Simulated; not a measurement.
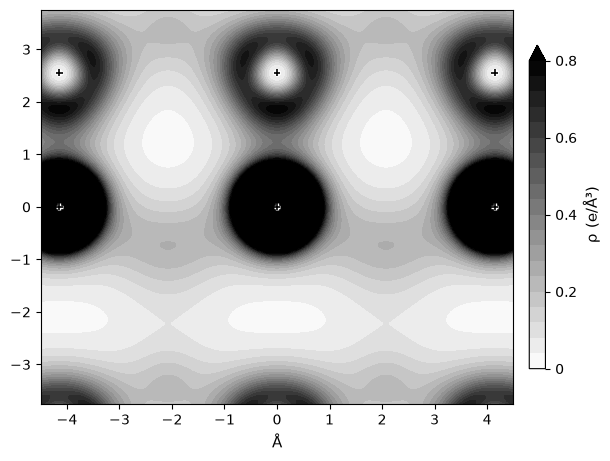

The valence pseudo-density on a plane through atoms (crosses mark nuclei in the plane).

Computed with an electronic-structure code, DFT PBEsol, scalar-relativistic, plane waves, PAW.

Candidates:
A. InP, a = 4.15 Å, b = 4.15 Å, c = 6.81 Å, α = 90.00°, β = 90.00°, γ = 120.00°. Space group P6₃mc; a structure from a database of computed crystals, not necessarily the ambient phase.
B. Au, a = 2.82 Å, b = 5.11 Å, c = 4.89 Å, α = 90.00°, β = 90.00°, γ = 90.00°. Space group Cmcm; a structure from a database of computed crystals, not necessarily the ambient phase; computed pressure about −5 GPa in this cell.
C. Ge, a = 3.02 Å, b = 5.27 Å, c = 4.73 Å, α = 90.00°, β = 90.00°, γ = 90.00°. Space group Cmcm; a structure from a database of computed crystals, not necessarily the ambient phase; changed on purpose from its base cell (strain +0.0150 x Voigt [1, 1, 0, 0, 0, 0], atoms carried along).

**Which candidate gave the map?**

Candidate A: InP on the (100) plane of the conventional cell, which holds In and P. In–P (2.55 Å): ρ at the midpoint is about 0.45 e/Å³.

Wall-clock times: PBEsol single point (2 runs, 2 atoms), 20 to 28 s each; PBEsol cell relaxation (4 atoms), 73 s. They ran on one thread of various AMD EPYC and Intel Xeon processors. Each time covers all that its run computed. The hosts were shared with other jobs. The program was a development build.
